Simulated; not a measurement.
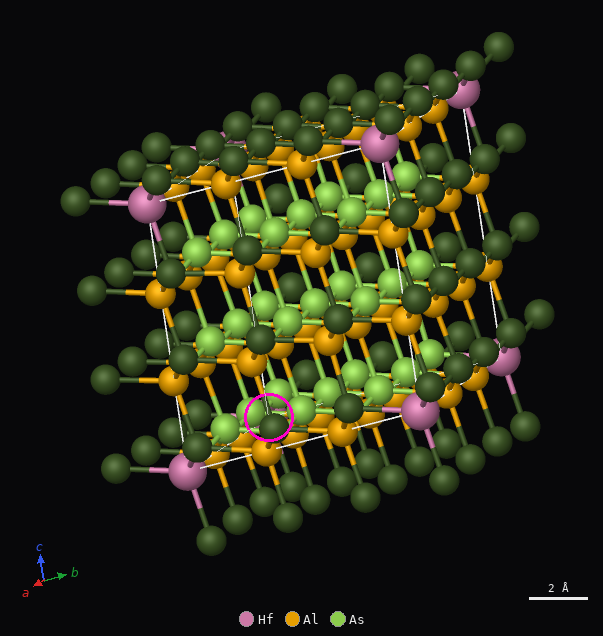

Structure drawing (ball-and-stick), viewed slightly off an axis. Lines trace the edges of the simulation cell. Neighbours across the faces are drawn wherever a bond reaches them, in fainter colours.

The box has a = 12.01 Å, b = 12.01 Å, c = 12.01 Å, α = 60.00°, β = 60.00°, γ = 60.00°.

The composition is HfAl$_{26}$As$_{27}$.

### Which of the Bravais lattices applies?

Face-centred cubic.

### How many neighbours does Al have, and of what kind?

Four As in a tetrahedral arrangement at about 2.4 Å.

### Does the bonding give isolated units, chains, sheets or a framework?

The bonds build a three-dimensional framework.

### Coordination numbers?

Going by the bonds shown, the numbers of neighbours are As 4.

Provenance: a structure as deposited in the Crystallography Open Database, repeated into a supercell with a point defect put in. The atoms were relaxed in a fixed cell with the program, DFT, PBE, plane-wave PAW, scalar-relativistic.

The run behind this (54 atoms in its input) took 1.7 min (wall time) on 4 threads of Arm Neoverse V2, with a peak memory of 5.6 GiB. The host was shared, so the time is rough. The program was a development build.
